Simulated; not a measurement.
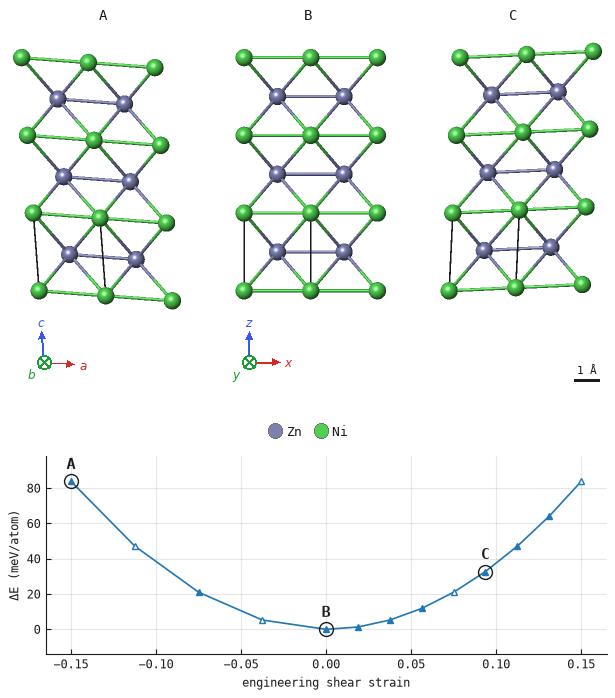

A scan of a crystal of ZnNi (P4/mmm): the cell is strained in shear in the xz plane, with the atoms kept at their fractional coordinates. x, y and z are the Cartesian axes of the input. The lettered frames are marked on the plot. Hollow markers are points alike by symmetry, not computed again. A ball-and-stick model of the cell of the calculation, repeated 2 × 3 × 3 with one cell outlined, seen along the b axis.

Computed with DFT r2SCAN, scalar-relativistic, plane waves, PAW. Set-up: plane-wave cutoff 500 eV; k-point mesh 18 × 18 × 14; occupations gaussian; smearing width 0.15 eV; no spin polarisation. Energies (free energies at the smearing named) are counted from the cell as listed in its source, which wasn't relaxed.

> Describe the profile.

The lowest computed point lies at the strain 0.00 (0.0 meV/atom). The unrelaxed reference is under a pressure of −7.9 GPa. The distortion takes the space group from P4/mmm to P2/m. At the strain −0.15 the cell of the drawing goes a 2.754 → 2.762 Å, c 3.214 → 3.223 Å, β 90.0° → 98.6°.

Limits of the set-up: an element that often carries a moment was run without spin polarisation.

Cost: 9 of the runs behind this (r2SCAN single point; inputs of 2 atoms) needed 39 to 82 s of wall time each (median 81 s), on one thread of Arm Neoverse V1 or Arm Neoverse V2. Launch command: `dft run input.yaml --threads 1 --pin off --max-ram 2560MiB --backend cpu --events-out ev --progress --plain --runs-dir out`. The hosts were shared, so the times are rough. The program was a development build.
